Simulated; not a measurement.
Consider Hf$_{5}$ZrSi$_{6}$O$_{24}$ (cell with a defect).

```
Zr Hf Si O
1.0
    -6.64491    0.00000    0.00000
     0.00000    6.64491    0.00000
     3.32245   -3.32245   -9.02242
Zr Hf Si O
1 5 6 24
Direct
  0.00000 0.00000 0.00000
  0.33337 0.33337 0.66674
  0.66663 0.66663 0.33326
  0.25000 0.75000 0.50000
  0.58341 0.08341 0.16682
  0.91659 0.41659 0.83318
  0.75000 0.25000 0.50000
  0.08343 0.58343 0.16686
  0.41657 0.91657 0.83314
  0.83310 0.83310 0.66621
  0.16690 0.16690 0.33379
  0.50000 0.50000 0.00000
  0.89320 0.70852 0.78639
  0.22715 0.04287 0.45431
  0.56031 0.37605 0.12063
  0.62600 0.31030 0.62060
  0.95940 0.64369 0.28738
  0.29333 0.97701 0.95402
  0.99459 0.31030 0.62060
  0.32797 0.64369 0.28738
  0.66069 0.97701 0.95402
  0.22715 0.41144 0.45431
  0.56031 0.74458 0.12063
  0.89320 0.07788 0.78639
  0.95713 0.77285 0.54569
  0.29148 0.10680 0.21361
  0.62395 0.43969 0.87937
  0.68970 0.37400 0.37940
  0.02299 0.70667 0.04598
  0.35631 0.04060 0.71262
  0.68970 0.00541 0.37940
  0.02299 0.33931 0.04598
  0.35631 0.67203 0.71262
  0.92212 0.10680 0.21361
  0.25542 0.43969 0.87937
  0.58856 0.77285 0.54569
```

Level of theory: DFT PBE, scalar-relativistic, plane waves, PAW.

> What will maps of the valence pseudo-density and electron localisation function show?

Si–O (1.64 Å): the density is about 1.2 e/Å³ at the midpoint; the ELF peaks at about 0.85 between the atoms, as expected for a shared but strongly polarised pair.
Hf–O (2.28 Å): ρ is about 0.46 e/Å³ halfway; the ELF peaks at about 0.85 in the valence shell of O, 0.7 Å from its nucleus, and drops to about 0.15 between the two atoms (no localised pair shows between them).
Zr–O (2.28 Å): ρ is about 0.43 e/Å³ halfway; the ELF peaks at about 0.85 in the valence shell of O, 0.7 Å from its nucleus, and drops to about 0.15 between the two atoms; no localised pair shows between them.

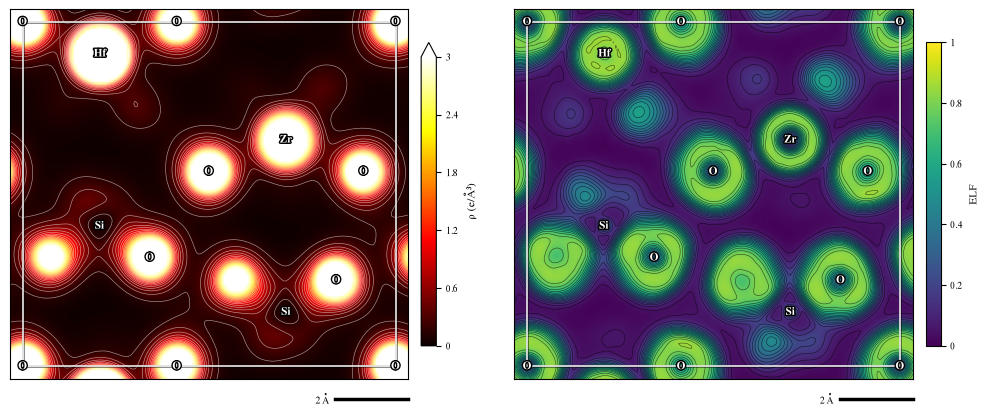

Computed valence pseudo-density and electron localisation function on the (110) plane of the calculation cell, in this order. Atoms just off the plane (O, 0.4 Å away) can leave unmarked features too.

The density is the valence pseudo-density of a PAW calculation; it isn't the true density close to the nuclei.

The PBE relaxation behind this (36 atoms in its input) took 9.4 s of wall time on 8 threads of Arm Neoverse V2, with a peak memory of 1.6 GiB. Command: `dft run input.yaml --threads 8 --pin off --max-ram 16384MiB --backend cpu --events-out ev --progress --plain --runs-dir out`. The host was shared, so the time is rough. The program was a development build.
